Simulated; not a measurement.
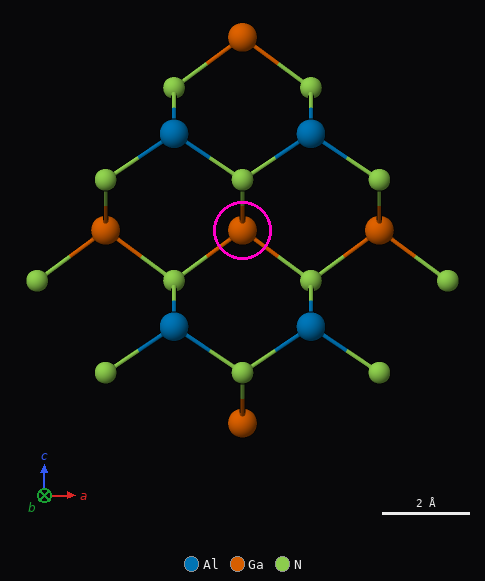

Perfect AlGaN₂. A ball-and-stick model of the atoms within 5.4 Å of one point, in a slice 5.0 Å thick across the line of sight, seen along the b axis.

The calculation used an electronic-structure code, DFT PBE, scalar-relativistic, plane waves, PAW. Set-up: plane-wave cutoff 420 eV; k-point mesh 2 × 2 × 2; occupations gaussian; smearing width 0.01 eV; mesh shifted by (0.5, 0.5, 0.5); collinear spin. The cell is small and the k-mesh coarse, so the numbers are rough. The axes drawn are those of the host's conventional cell.

A gallium atom is replaced by zinc at the ringed place, in charge state 0. The supercell has 32 sites, and the atoms are relaxed at the host's cell.

**How do the neighbours respond?**

In the host the Ga atom has 4 N at 1.97 Å; the Zn atom ends with 4 N at 2.03 Å. Of the host's atoms, a nitrogen atom moves furthest from its site, by 0.06 Å. Relaxing the atoms from the host's sites lowers the energy by 0.13 eV. At a tolerance of 0.02 Å the relaxed supercell has space group I-42m.

The relaxed defect, seen from the same direction:

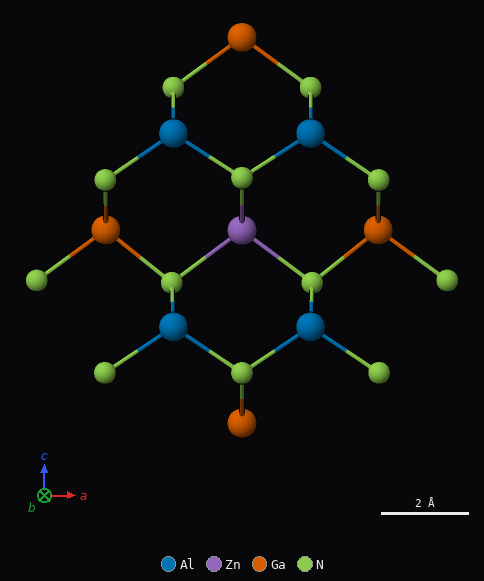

Wall time of the runs with 32 atoms in the input, where recorded: PBE single point, 12 s on 4 threads of Arm Neoverse N1; PBE relaxation, 75 s on 4 threads of Arm Neoverse V1. The times give a sense of scale, and aren't a controlled comparison. The machines were shared, and the program was a development build.
